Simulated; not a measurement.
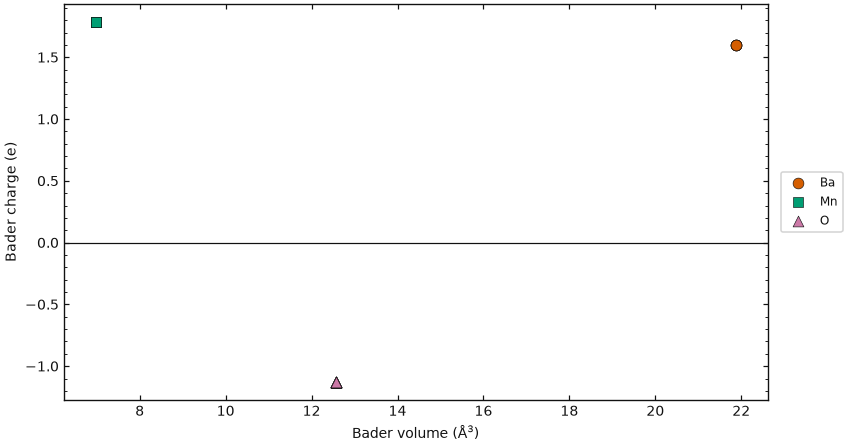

Bader charges of the atoms (positive: electrons lost), against the volumes of their basins.

Structure: BaMnO₃, space group P6_3/mmc, 20 atoms in the cell; a = 5.67 Å, b = 7.42 Å, c = 7.42 Å, α = 82.87°, β = 67.54°, γ = 67.54°.

Computed with an electronic-structure code: DFT with PBE, PAW plane waves, Ueff = 6.67 eV on Mn d, spin-polarised, 4×3×3 k mesh, 420 eV cutoff, cold smearing of 0.011 eV.

Q: What are the charges by element?

A: The Bader charges are Mn +1.78 e, Ba +1.60 e and O −1.13 e. Summed over the cell, Mn gives up most (7.1 e) and O takes most (13.5 e).

Q: Which atoms take the most room?

A: Ba has the largest basins, 21.9 Å³ on average, and Mn the smallest, 7.0 Å³.

The atoms aren't at rest in this cell (largest force 0.9 eV/Å), so the relaxed material can differ.

The run behind this (20 atoms in its input) took 62 s of wall time on 4 threads (processor not recorded). The program was a development build.
